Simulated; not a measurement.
**A series of single points on HfO$_{2}$**

System: HfO$_{2}$ (6 atoms in the cell).
Method: DFT r2SCAN, scalar-relativistic, plane waves, PAW, no spin polarisation.

The 7 runs differ only in the geometry, by a shift of atoms along one path in a fixed cell. The shift s is measured from run 4: O5 moves along the Cartesian direction (0.00, 0.00, 1.00), and Hf1, Hf2, O3, O4 and O6 with it in fixed proportion. The structure derives from a Materials Project entry.

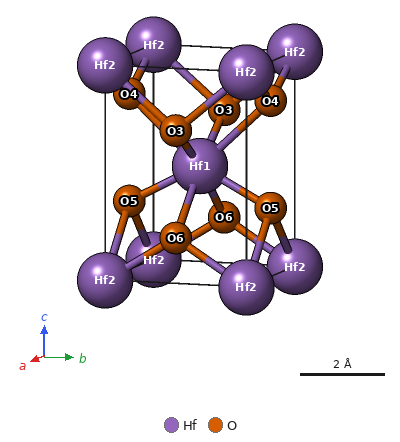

Figure 1. The structure of run 4 (ball-and-stick view of the cell of the calculation, seen slightly off an axis; atoms are numbered from 1 in the order of the input). An atom can appear more than once, as a periodic image.

**Input of run 4**
```yaml
crystal:
  lattice:
    - [3.5768243321, 0.0, 0.0]
    - [0.0, 3.5768243321, 0.0]
    - [0.0, 0.0, 5.2026739521]
  atoms:
    - { symbol: Hf, position: [0.5, 0.5, 0.4974156671] }
    - { symbol: Hf, position: [0.0, 0.0, -0.0025843329] }
    - { symbol: O, position: [0.0, 0.5, 0.7105791987] }
    - { symbol: O, position: [0.5, 0.0, 0.8182521295] }
    - { symbol: O, position: [0.5, 0.0, 0.3182521295] }
    - { symbol: O, position: [0.0, 0.5, 0.2105791987] }
basis:
  ecutwfc: 500
kpoints:
  mp_grid: { grid: [6, 6, 6] }
hamiltonian:
  xc: r2scan
scf:
  occupations: { method: gaussian, width: 0.05 }
output:
  forces: true
  stress: true
  eigenvalues: true
```

Command:
```bash
dft run input.yaml --threads 2 --pin off --max-ram 5120MiB --backend cpu --events-out ev --progress --plain --runs-dir out
```

Lattice vectors (Å) and fractional positions of run 4:
```
   3.576824    0.000000    0.000000
   0.000000    3.576824    0.000000
   0.000000    0.000000    5.202674
Hf  0.500000  0.500000  0.497416
Hf  0.000000  0.000000 -0.002584
O   0.000000  0.500000  0.710579
O   0.500000  0.000000  0.818252
O   0.500000  0.000000  0.318252
O   0.000000  0.500000  0.210579
```

Run 2 differs from it as follows:
```diff
-    - { symbol: Hf, position: [0.5, 0.5, 0.4974156671] }
-    - { symbol: Hf, position: [0.0, 0.0, -0.0025843329] }
-    - { symbol: O, position: [0.0, 0.5, 0.7105791987] }
-    - { symbol: O, position: [0.5, 0.0, 0.8182521295] }
-    - { symbol: O, position: [0.5, 0.0, 0.3182521295] }
-    - { symbol: O, position: [0.0, 0.5, 0.2105791987] }
+    - { symbol: Hf, position: [0.5, 0.5, 0.4991385557] }
+    - { symbol: Hf, position: [0.0, 0.0, -0.0008614443] }
+    - { symbol: O, position: [0.0, 0.5, 0.700968756] }
+    - { symbol: O, position: [0.5, 0.0, 0.8086416868] }
+    - { symbol: O, position: [0.5, 0.0, 0.3086416868] }
+    - { symbol: O, position: [0.0, 0.5, 0.200968756] }
```

**Results, with one run withheld**

```tsv
run	shift s of O5 (Å)	free energy per atom, from the lowest run given (meV)	pressure (GPa)	gap on the mesh (eV)	force along the path (eV/Å)
1	−0.2750	86.15	5.93	5.13	5.427
2	−0.0500	?	?	?	?
3	−0.0250	0.00	0.37	5.28	−1.404
4	0.0000	7.30	0.84	5.26	−2.098
5	0.0500	30.49	2.33	5.22	−3.462
6	0.0750	46.31	3.35	5.19	−4.128
7	0.1000	64.88	4.55	5.16	−4.783
```

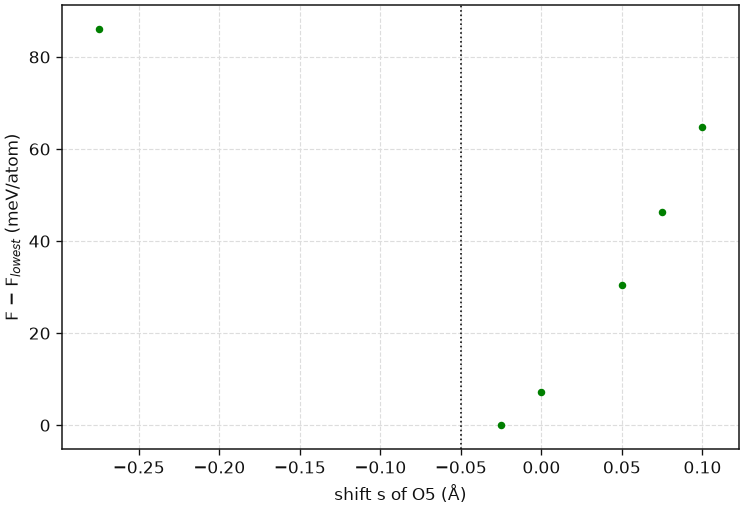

Figure 2. Free energy per atom of the runs given; the dotted line marks run 2.

Fit the runs given and predict run 2.

A cubic polynomial in the coordinate, fitted to the 6 runs given, misses them by at most 0.02 meV per atom. With x = s + 0.0125, it reads F = 3.2978 + 293.41 x + 2276.9 x² − 164.76 x³ (meV per atom). At run 2 it gives −4.49 meV per atom, and the run itself gives −4.39. The slope of the fit gives a force −dF/ds of −0.732 eV/Å along the path (summed over the atoms that move), and the printed forces give −0.703 eV/Å. The fit has its minimum at s = −0.0765 Å. The gap on the mesh lies between 5.13 eV (run 1) and 5.28 eV (run 3); run 2 has 5.27 eV. These are gaps of this functional on this mesh, which can miss the band edges; they aren't the measured gap.

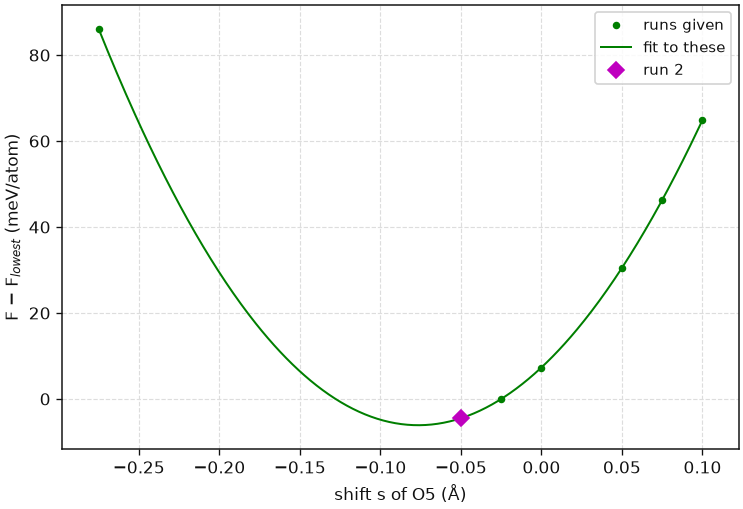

Figure 3. The fit and the withheld run.

**Output, shortened to warnings, some set-up lines, iterations and results (run 2)**
```
Basis set: ecut = 500 eV, 1707 PW (Γ), exchange–correlation on 108×108×160 points (64 copies of the dense FFT grid, shifted against one another)
Symmetry: 8 space group operations
k-points: 40 of 216 (time reversal used)
Initial density: superposition of atomic densities (neutral atoms: chi_scale 0, normalization atom), corrected by the library's trained network
[...]
SCF iter   1: F=—  HF=-33752.461170 eV  |F-HF|=—  |Δ(HF+E_count)|=         —  Δρ=1.07e-2  dr2=6.18e-2  dr2_τ=4.29e-1  ethr=1.77e-3  ⟨swp⟩=5.9  Hψ=6015  notcnv=0
SCF iter   2: F=—  HF=-33752.572310 eV  |F-HF|=—  |Δ(HF+E_count)|=   1.11e-1  Δρ=5.71e-3  dr2=1.64e-2  dr2_τ=2.45e-3  ethr=8.13e-5  ⟨swp⟩=2.0  Hψ=3857  notcnv=0  defer=145
SCF iter   3: F=—  HF=-33752.571236 eV  |F-HF|=—  |Δ(HF+E_count)|=   1.07e-3  Δρ=3.46e-3  dr2=3.24e-3  dr2_τ=7.85e-4  ethr=2.16e-5  ⟨swp⟩=2.0  Hψ=2700  notcnv=0  defer=65
SCF iter   4: F=—  HF=-33752.571457 eV  |F-HF|=—  |Δ(HF+E_count)|=   2.20e-4  Δρ=9.44e-4  dr2=3.61e-4  dr2_τ=6.61e-5  ethr=4.27e-6  ⟨swp⟩=2.0  Hψ=2254  notcnv=0  defer=65
SCF iter   5: F=—  HF=-33752.571489 eV  |F-HF|=—  |Δ(HF+E_count)|=   3.21e-5  Δρ=1.66e-4  dr2=9.04e-6  dr2_τ=1.82e-6  ethr=4.75e-7  ⟨swp⟩=2.0  Hψ=3112  notcnv=0  defer=65
SCF iter   6: F=—  HF=-33752.571500 eV  |F-HF|=—  |Δ(HF+E_count)|=   1.17e-5  Δρ=2.61e-5  dr2=3.86e-7  dr2_τ=8.50e-8  ethr=1.19e-8  ⟨swp⟩=2.0  Hψ=3085  notcnv=0  defer=65
SCF iter   7: F=—  HF=-33752.571500 eV  |F-HF|=—  |Δ(HF+E_count)|=   3.86e-8  Δρ=1.50e-5  dr2=1.24e-7  dr2_τ=1.72e-8  ethr=1.32e-10  ⟨swp⟩=9.2  Hψ=7930  notcnv=0
SCF iter   8: F=-33752.571500 eV  HF=-33752.571500 eV  |F-HF|=5.81e-9  |Δ(HF+E_count)|=   4.07e-9  Δρ=5.12e-6  dr2=1.46e-8  dr2_τ=2.58e-9  ethr=1.32e-10  ⟨swp⟩=4.1  Hψ=6529  …
SCF 1 converged in 8 iterations: F = -33752.571500 eV  dr2 = 1.46e-8
SCF converged after 8 iterations
Free energy (F): -33752.571500 eV
Harris-Foulkes:  -33752.571500 eV  (|F-HF|=5.81e-9)
Internal energy: -33752.571500 eV  (E = F + TS)
E sigma→0 (E₀):  -33752.571500 eV
Fermi energy:    17.124942 eV
--- Per-component energies (eV) ---
  E_band       = 16.213747
  E_kinetic    = 1550.301930
  E_local      = -11686.004462  (includes V_loc(G=0)·N_el)
  E_nonlocal   = -2304.648705
  E_hartree    = 5356.269717
  E_xc         = -862.162476
  E_vxc        = -1010.861010  (∫ρ·V_xc dr)
  E_paw        = -14543.168527  (= ΣΔE_a)
  E_vpaw       = 2699.552928  (= ΣTr[D̂ρ^β])
  E_aug_tail   = 0.004054  (compensation charges beyond the density's cutoff)
  E_vtau       = 55.328582  (kinetic-family band-sum trace: ∫τ·v_τ [+ j·A + Jᵃ·Aᵃ] dr)
  E_ewald      = -11263.678312
  E_core_change = 0.515280  (= ΣΔE_core)
  E_smearing   = -0.000000  (= −TS)
  E_closure    = -0.000000  (closes the sum)
  Σ components = -33752.571500   (vs F -33752.571500, Δ=0.00e0)
--- Forces (eV/Å), atoms counted from 1 ---
  atom   1  Hf     0.00000000    -0.00000000     0.29819856
  atom   2  Hf     0.00000000     0.00000000     0.29819856
  atom   3  O     -0.00000000    -0.00000000    -0.14335477
  atom   4  O     -0.00000000     0.00000000    -0.15484015
  atom   5  O     -0.00000000    -0.00000000    -0.15484015
  atom   6  O     -0.00000000     0.00000000    -0.14335477
  max |Σ_I F_I| component: 7.28e-6 eV/Å
--- Stress (GPa, compression-positive) ---
        0.098287       0.000000       0.000000
        0.000000       0.098287       0.000000
        0.000000       0.000000       0.054721
  P = ⅓ Tr σ = 0.0838 GPa (0.838 kbar)
```

Notes: Spin–orbit coupling is left out, which matters for Hf.

Timing: 7 timed runs behind this (r2SCAN single point; inputs of 6 atoms) took 13 to 18 s of wall time each (median 16 s), on 2 threads of Intel Xeon Platinum 8259CL (Skylake/Cascade Lake). The hosts were shared, so the times are rough. The program was a development build.
